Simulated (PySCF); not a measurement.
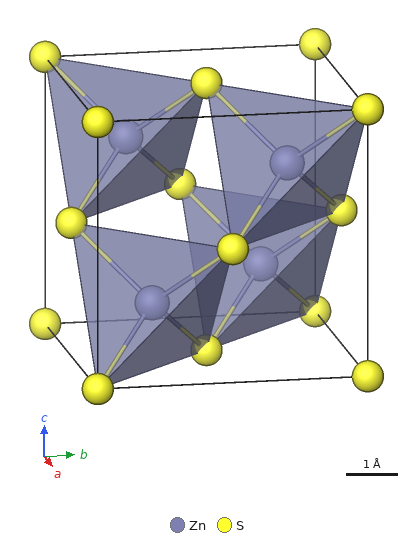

*The input geometry (polyhedral view of the cell 4 times as large as that of the calculation, set on its symmetry axes, seen slightly off an axis; polyhedra are completed across the faces of the cell).*

Charges calculation of ZnS

- system: ZnS (2 atoms in the cell)
- method: Kohn-Sham DFT of a periodic cell in Gaussian orbitals, PBE0, pob-tzvp-rev2 (all-electron), no spin polarisation (PySCF 2.14.0)

The structure derives from an entry of the Crystallography Open Database.

Input file
```python
import json
import numpy as np
from pyscf.pbc import gto, scf, dft, df
from pyscf.pbc.tools import pyscf_ase
import spglib
from ase import Atoms
from ase.io import read

conv = read('ZnS.cif')
a, x, z = spglib.find_primitive((conv.cell[:], conv.get_scaled_positions(), conv.numbers), symprec=1e-4)
atoms = Atoms(z, cell=a, scaled_positions=x, pbc=True)
cell = pyscf_ase.cell_from_ase(atoms)
cell.basis = 'pob-tzvp-rev2'
cell.exp_to_discard = 0.1
cell.precision = 1e-08
cell.max_memory = 5040  # MB
cell.verbose = 4
cell.build()

res = {}
kpts = cell.make_kpts([2, 2, 2])
mf = dft.KRKS(cell, kpts, xc='pbe0', exxdiv='ewald')
mf = mf.density_fit()
mf.with_df._cderi = 'cderi.h5'  # three-centre integrals saved by an earlier run on this cell, basis and mesh
mf.conv_tol = 1e-07
mf.max_cycle = 60

mf.kernel()
res.update(converged=bool(mf.converged), e_tot=mf.e_tot, nelec=cell.nelectron, nao=cell.nao, mesh=list(map(int, cell.mesh)), a=cell.lattice_vectors().tolist(), coords=cell.atom_coords().tolist(),
           mo_energy=[np.real(x).tolist() for x in mf.mo_energy], mo_occ=[np.real(x).tolist() for x in mf.mo_occ])
res.update(kpts=cell.get_scaled_kpts(kpts).tolist())
res['parts'] = {k: float(np.real(v)) for k, v in mf.scf_summary.items() if np.isscalar(v)}
json.dump(res, open('results.json', 'w'))
if not mf.converged:
    raise SystemExit('SCF not converged')

print('levels (eV)')
for i, kp in enumerate(res['kpts'][:40]):
    print('k %7.4f %7.4f %7.4f  ' % tuple(kp), ' '.join('%.3f' % (x * 27.211386) for x in res['mo_energy'][i][:28]))

# Mulliken populations
dm, s = np.asarray(mf.make_rdm1()), np.asarray(mf.get_ovlp())
sites = cell.aoslice_by_atom()[:, 2:]
tot = np.einsum('kij,kji->i', dm, s).real / len(kpts)
res['mulliken'] = [cell.atom_charge(i) - tot[a0:a1].sum() for i, (a0, a1) in enumerate(sites)]
print('Mulliken charges', np.round(res['mulliken'], 5))
res['meta_lowdin'] = mf.mulliken_meta()[1].tolist()
res['done'] = True
json.dump(res, open('results.json', 'w'))
```

File ZnS.cif
```
data_ZnS
_cell_length_a 5.40400000
_cell_length_b 5.40400000
_cell_length_c 5.40400000
_cell_angle_alpha 90.00000000
_cell_angle_beta 90.00000000
_cell_angle_gamma 90.00000000
_space_group_name_H-M_alt 'F-43m'
_space_group_name_Hall 'F -4 2 3'
_space_group_IT_number 216
loop_
_space_group_symop_operation_xyz
'x,y,z'
'y,-x,-z'
'-x,-y,z'
'-y,x,-z'
'x,-y,-z'
'y,x,z'
'-x,y,-z'
'-y,-x,z'
'z,x,y'
'-z,y,-x'
'z,-x,-y'
'-z,-y,x'
'-z,x,-y'
'z,y,x'
'-z,-x,y'
'z,-y,-x'
'y,z,x'
'-x,-z,y'
'-y,z,-x'
'x,-z,-y'
'-y,-z,x'
'x,z,y'
'y,-z,-x'
'-x,z,-y'
'x,y+1/2,z+1/2'
'y,-x+1/2,-z+1/2'
'-x,-y+1/2,z+1/2'
'-y,x+1/2,-z+1/2'
'x,-y+1/2,-z+1/2'
'y,x+1/2,z+1/2'
'-x,y+1/2,-z+1/2'
'-y,-x+1/2,z+1/2'
'z,x+1/2,y+1/2'
'-z,y+1/2,-x+1/2'
'z,-x+1/2,-y+1/2'
'-z,-y+1/2,x+1/2'
'-z,x+1/2,-y+1/2'
'z,y+1/2,x+1/2'
'-z,-x+1/2,y+1/2'
'z,-y+1/2,-x+1/2'
'y,z+1/2,x+1/2'
'-x,-z+1/2,y+1/2'
'-y,z+1/2,-x+1/2'
'x,-z+1/2,-y+1/2'
'-y,-z+1/2,x+1/2'
'x,z+1/2,y+1/2'
'y,-z+1/2,-x+1/2'
'-x,z+1/2,-y+1/2'
'x+1/2,y,z+1/2'
'y+1/2,-x,-z+1/2'
'-x+1/2,-y,z+1/2'
'-y+1/2,x,-z+1/2'
'x+1/2,-y,-z+1/2'
'y+1/2,x,z+1/2'
'-x+1/2,y,-z+1/2'
'-y+1/2,-x,z+1/2'
'z+1/2,x,y+1/2'
'-z+1/2,y,-x+1/2'
'z+1/2,-x,-y+1/2'
'-z+1/2,-y,x+1/2'
'-z+1/2,x,-y+1/2'
'z+1/2,y,x+1/2'
'-z+1/2,-x,y+1/2'
'z+1/2,-y,-x+1/2'
'y+1/2,z,x+1/2'
'-x+1/2,-z,y+1/2'
'-y+1/2,z,-x+1/2'
'x+1/2,-z,-y+1/2'
'-y+1/2,-z,x+1/2'
'x+1/2,z,y+1/2'
'y+1/2,-z,-x+1/2'
'-x+1/2,z,-y+1/2'
'x+1/2,y+1/2,z'
'y+1/2,-x+1/2,-z'
'-x+1/2,-y+1/2,z'
'-y+1/2,x+1/2,-z'
'x+1/2,-y+1/2,-z'
'y+1/2,x+1/2,z'
'-x+1/2,y+1/2,-z'
'-y+1/2,-x+1/2,z'
'z+1/2,x+1/2,y'
'-z+1/2,y+1/2,-x'
'z+1/2,-x+1/2,-y'
'-z+1/2,-y+1/2,x'
'-z+1/2,x+1/2,-y'
'z+1/2,y+1/2,x'
'-z+1/2,-x+1/2,y'
'z+1/2,-y+1/2,-x'
'y+1/2,z+1/2,x'
'-x+1/2,-z+1/2,y'
'-y+1/2,z+1/2,-x'
'x+1/2,-z+1/2,-y'
'-y+1/2,-z+1/2,x'
'x+1/2,z+1/2,y'
'y+1/2,-z+1/2,-x'
'-x+1/2,z+1/2,-y'
loop_
_atom_site_label
_atom_site_type_symbol
_atom_site_symmetry_multiplicity
_atom_site_Wyckoff_symbol
_atom_site_fract_x
_atom_site_fract_y
_atom_site_fract_z
_atom_site_occupancy
Zn1 Zn 4 c 0.2500000000 0.2500000000 0.2500000000 1
S1 S 4 a 0.0000000000 0.0000000000 0.0000000000 1
```

Machine: 4 threads of Intel Xeon @ 2.50GHz (Skylake/Cascade Lake), 189 GiB of memory available, shared host.

Launched with:
```bash
OMP_NUM_THREADS=4 python -u run.py > log
```

Log
```
Discarded 0 diffused primitive functions, 0 contracted functions

PySCF version 2.14.0

[INPUT] verbose = 4
[INPUT] num. atoms = 2
[INPUT] num. electrons = 46
[INPUT] charge = 0
[INPUT] spin (= nelec alpha-beta = 2S) = 0
[INPUT] symmetry False subgroup None
[INPUT] Mole.unit = angstrom
[INPUT] Symbol           X                Y                Z      unit          X                Y                Z       unit  Magmom
[INPUT]  1 Zn     1.351000000000   1.351000000000   1.351000000000 AA    2.553019994287   2.553019994287   2.553019994287 Bohr   0.0
[INPUT]  2 S      0.000000000000   0.000000000000   0.000000000000 AA    0.000000000000   0.000000000000   0.000000000000 Bohr   0.0

nuclear repulsion = -297.195042659503
number of shells = 23
number of NR pGTOs = 125
number of NR cGTOs = 57
basis = pob-tzvp-rev2
ecp = {}
lattice vectors  a1 [0.000000000, 5.106039989, 5.106039989]
                 a2 [5.106039989, 0.000000000, 5.106039989]
                 a3 [5.106039989, 5.106039989, 0.000000000]
dimension = 3
low_dim_ft_type = None
Cell volume = 266.246
exp_to_discard = 0.1
rcut = 21.10297247177899 (nimgs = [4 4 4])
precision = 1e-08
pseudo = None
ke_cutoff = 21319591.76445095
    = [15011 15011 15011] mesh (3382430446331 PWs)

******** <class 'pyscf.pbc.dft.krks.KRKS'> ********
method = KRKS
initial guess = minao
damping factor = 0
level_shift factor = 0
DIIS = <class 'pyscf.scf.diis.CDIIS'>
diis_start_cycle = 1
diis_space = 8
diis_damp = 0
SCF conv_tol = 1e-07
SCF conv_tol_grad = None
SCF max_cycles = 60
direct_scf = True
direct_scf_tol = 1e-13

******** PBC SCF flags ********
N kpts = 8
Exchange divergence treatment (exxdiv) = ewald
    madelung (= occupied orbital energy shift) = 0.22448228394082273
    Total energy shift due to Ewald probe charge = -1/2 * Nelec*madelung = -5.16309253064
DF object = <pyscf.pbc.df.df.GDF object>
XC functionals = pbe0
small_rho_cutoff = 0
radial grids:
    Treutler-Ahlrichs [JCP 102, 346 (1995); DOI:10.1063/1.469408] (M4) radial grids

becke partition: Becke, JCP 88, 2547 (1988); DOI:10.1063/1.454033
pruning grids: <function nwchem_prune>
grids dens level: 3
symmetrized grids: False
atomic radii adjust function: <function treutler_atomic_radii_adjust>
Set gradient conv threshold to 0.000316228

******** <class 'pyscf.pbc.df.rsdf_builder._RSNucBuilder'> ********
mesh = [15 15 15] (3375 PWs)
ke_cutoff = 18.549294738923205
omega = 0.5261053449355035
exclude_d_aux = False
exclude_dd_block = True
j2c_eig_always = False
has_long_range = True
tot grids = 38896
cell vol = 266.245717  sum(weights) = 266.771256
nelec by numeric integration = 46.001415703062946
init E= -2179.23882999029
  HOMO = 0.254745530934  LUMO = 0.372026608013  gap/eV = 3.19138
nelec by numeric integration = 46.000855668774754
cycle= 1 E= -2177.11545747812  delta_E= 2.12  |g|= 2.77  |ddm|= 17.3
  HOMO = 0.251011632863  LUMO = 0.413922293237  gap/eV = 4.43302
nelec by numeric integration = 46.00084387399134
cycle= 2 E= -2176.97695278812  delta_E= 0.139  |g|= 5.11  |ddm|= 2.56
  HOMO = 0.241370146311  LUMO = 0.419604969915  gap/eV = 4.85002
nelec by numeric integration = 46.000864801819404
cycle= 3 E= -2177.19411590093  delta_E= -0.217  |g|= 0.215  |ddm|= 1.28
  HOMO = 0.233080237922  LUMO = 0.418260086908  gap/eV = 5.03900
nelec by numeric integration = 46.00085572601817
cycle= 4 E= -2177.19503300885  delta_E= -0.000917  |g|= 0.0576  |ddm|= 0.221
  HOMO = 0.235450010715  LUMO = 0.419312971204  gap/eV = 5.00317
nelec by numeric integration = 46.00086111976201
cycle= 5 E= -2177.1951088423  delta_E= -7.58e-05  |g|= 0.00455  |ddm|= 0.0567
  HOMO = 0.235412523374  LUMO = 0.419350012552  gap/eV = 5.00519
nelec by numeric integration = 46.00086162534754
cycle= 6 E= -2177.19510917413  delta_E= -3.32e-07  |g|= 0.000245  |ddm|= 0.00675
  HOMO = 0.235396392545  LUMO = 0.419342356708  gap/eV = 5.00542
nelec by numeric integration = 46.000861697818564
cycle= 7 E= -2177.195109178  delta_E= -3.87e-09  |g|= 0.000166  |ddm|= 0.00104
  HOMO = 0.23540195266  LUMO = 0.419345640297  gap/eV = 5.00536
nelec by numeric integration = 46.000861720944286
Extra cycle  E= -2177.19510917753  delta_E= 4.74e-10  |g|= 0.000312  |ddm|= 0.000171
converged SCF energy = -2177.19510917753
levels (eV)
k  0.0000  0.0000  0.0000   -9447.343 -2407.601 -1139.974 -1002.399 -1002.399 -1002.399 -204.853 -148.369 -148.369 -148.369 -120.352 -75.945 -75.945 -75.945 -7.741 -1.865 -1.865 -1.865 -1.443 -1.443 6.406 6.406 6.406 11.411 17.667 17.667 17.667 27.651
k  0.0000  0.0000  0.5000   -9447.343 -2407.601 -1139.975 -1002.399 -1002.399 -1002.399 -204.853 -148.369 -148.369 -148.368 -120.352 -75.987 -75.950 -75.950 -6.771 -1.759 -1.759 -1.424 -1.424 -1.202 0.972 5.524 5.524 12.700 19.584 19.753 19.753 27.758
k -0.0000  0.5000  0.0000   -9447.343 -2407.601 -1139.975 -1002.399 -1002.399 -1002.399 -204.853 -148.369 -148.369 -148.368 -120.352 -75.987 -75.950 -75.950 -6.771 -1.759 -1.759 -1.424 -1.424 -1.202 0.972 5.524 5.524 12.700 19.584 19.753 19.753 27.758
k  0.0000  0.5000  0.5000   -9447.343 -2407.601 -1139.975 -1002.399 -1002.399 -1002.399 -204.853 -148.368 -148.368 -148.368 -120.352 -75.975 -75.975 -75.972 -6.453 -1.719 -1.573 -1.573 -1.392 -1.121 1.551 4.095 4.095 13.640 17.870 21.177 22.492 22.492
k  0.5000 -0.0000 -0.0000   -9447.343 -2407.601 -1139.975 -1002.399 -1002.399 -1002.399 -204.853 -148.369 -148.369 -148.368 -120.352 -75.987 -75.950 -75.950 -6.771 -1.759 -1.759 -1.424 -1.424 -1.202 0.972 5.524 5.524 12.700 19.584 19.753 19.753 27.758
k  0.5000  0.0000  0.5000   -9447.343 -2407.601 -1139.975 -1002.399 -1002.399 -1002.399 -204.853 -148.368 -148.368 -148.368 -120.352 -75.975 -75.975 -75.972 -6.453 -1.719 -1.573 -1.573 -1.392 -1.121 1.551 4.095 4.095 13.640 17.870 21.177 22.492 22.492
k  0.5000  0.5000  0.0000   -9447.343 -2407.601 -1139.975 -1002.399 -1002.399 -1002.399 -204.853 -148.368 -148.368 -148.368 -120.352 -75.975 -75.975 -75.972 -6.453 -1.719 -1.573 -1.573 -1.392 -1.121 1.551 4.095 4.095 13.640 17.870 21.177 22.492 22.492
k  0.5000  0.5000  0.5000   -9447.343 -2407.601 -1139.975 -1002.399 -1002.399 -1002.399 -204.853 -148.369 -148.369 -148.368 -120.352 -75.987 -75.950 -75.950 -6.771 -1.759 -1.759 -1.424 -1.424 -1.202 0.972 5.524 5.524 12.700 19.584 19.753 19.753 27.758
Mulliken charges [ 0.97275 -0.97275]
 ** Mulliken pop on meta-lowdin orthogonal AOs **
 ** Mulliken pop  **
pop of  0 Zn 1s           1.99998
pop of  0 Zn 2s           1.99973
pop of  0 Zn 3s           1.99922
pop of  0 Zn 4s           0.65841
pop of  0 Zn 5s           0.00694
pop of  0 Zn 6s           0.00083
pop of  0 Zn 2px          1.99996
pop of  0 Zn 2py          1.99996
pop of  0 Zn 2pz          1.99996
pop of  0 Zn 3px          1.99930
pop of  0 Zn 3py          1.99930
pop of  0 Zn 3pz          1.99930
pop of  0 Zn 4px          0.02058
pop of  0 Zn 4py          0.02058
pop of  0 Zn 4pz          0.02058
pop of  0 Zn 5px          0.01135
pop of  0 Zn 5py          0.01135
pop of  0 Zn 5pz          0.01135
pop of  0 Zn 3dxy         1.99593
pop of  0 Zn 3dyz         1.99593
pop of  0 Zn 3dz^2        1.99540
pop of  0 Zn 3dxz         1.99593
pop of  0 Zn 3dx2-y2      1.99540
pop of  0 Zn 4dxy         0.00142
pop of  0 Zn 4dyz         0.00142
pop of  0 Zn 4dz^2        0.00074
pop of  0 Zn 4dxz         0.00142
pop of  0 Zn 4dx2-y2      0.00074
pop of  0 Zn 5dxy         0.00161
pop of  0 Zn 5dyz         0.00161
pop of  0 Zn 5dz^2        0.00139
pop of  0 Zn 5dxz         0.00161
pop of  0 Zn 5dx2-y2      0.00139
pop of  0 Zn 4f-3         0.00000
pop of  0 Zn 4f-2         0.00000
pop of  0 Zn 4f-1         0.00000
pop of  0 Zn 4f+0         0.00000
pop of  0 Zn 4f+1         0.00000
pop of  0 Zn 4f+2         0.00000
pop of  0 Zn 4f+3         0.00000
pop of  1 S 1s            1.99999
pop of  1 S 2s            1.99971
pop of  1 S 3s            1.82083
pop of  1 S 4s            0.00459
pop of  1 S 5s            0.00025
pop of  1 S 2px           1.99978
pop of  1 S 2py           1.99978
pop of  1 S 2pz           1.99978
pop of  1 S 3px           1.79983
pop of  1 S 3py           1.79983
pop of  1 S 3pz           1.79983
pop of  1 S 4px           0.00565
pop of  1 S 4py           0.00565
pop of  1 S 4pz           0.00565
pop of  1 S 5px           0.00275
pop of  1 S 5py           0.00275
pop of  1 S 5pz           0.00275
 ** Mulliken atomic charges  **
charge of    0Zn =      1.24938
charge of    1S =     -1.24938
```

Results in brief

```tsv
quantity	value
outcome	converged
space group (tolerance 0.01 Å)	F-43m (216)
electrons in bands	46
free energy	−59244.4970 eV
total energy	−59244.4970 eV
Fermi energy	6.406 eV
gap on the k-point mesh	5.01 eV
wall time	2.6 min (CPU time 4.2 min)
peak memory	1.4 GiB
```

Points of doubt noted for this run: coarse mesh. The k-point mesh may be coarse for a cell of this size, so the results may not be converged.
